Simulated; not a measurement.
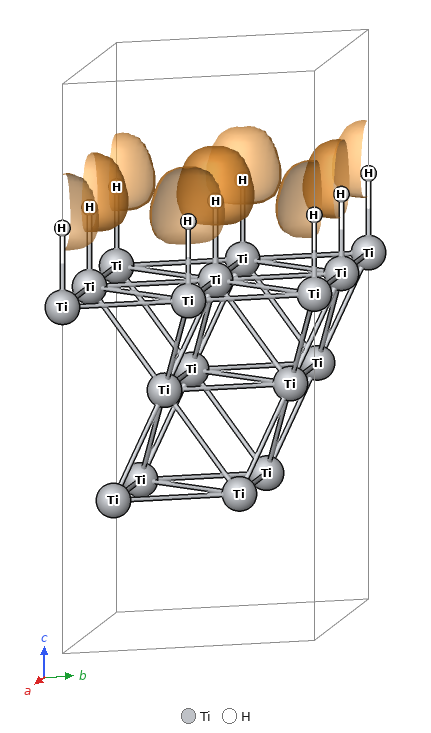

Figure 1: Ti3H (slab). Isosurface of the ELF at 0.9 (orange), seen slightly off an axis. Core shells and regions of very low density are left out. Sticks mark near contacts.

Relaxed with some atoms or directions held in place (force components of up to 0.9 eV/Å remain); computed without spin polarisation; PAW files of the earlier set (soft_1).

Level of theory: DFT PBE, scalar-relativistic, plane waves, PAW.

In a PAW calculation such maps are meaningful between the atoms, not at the nuclei.

### What do the ELF domains correspond to?

The surface consists of one region around a hydrogen nucleus, counted in one cell of 4 atoms. Counts are for one cell; the picture repeats the cell along the surface.

Values along some short contacts:
Ti–H (1.76 Å): the ELF climbs to about 1 towards the hydrogen. Ti–Ti (2.80 Å): the ELF is about 0.20 at the midpoint (no shared electron pair shows on this line).

A run of the PBE relaxation behind this (4 atoms in its input) took 37 s (wall time) on one thread of Arm Neoverse N1, with a peak memory of 0.34 GiB. The host was shared, and the program was a development build.
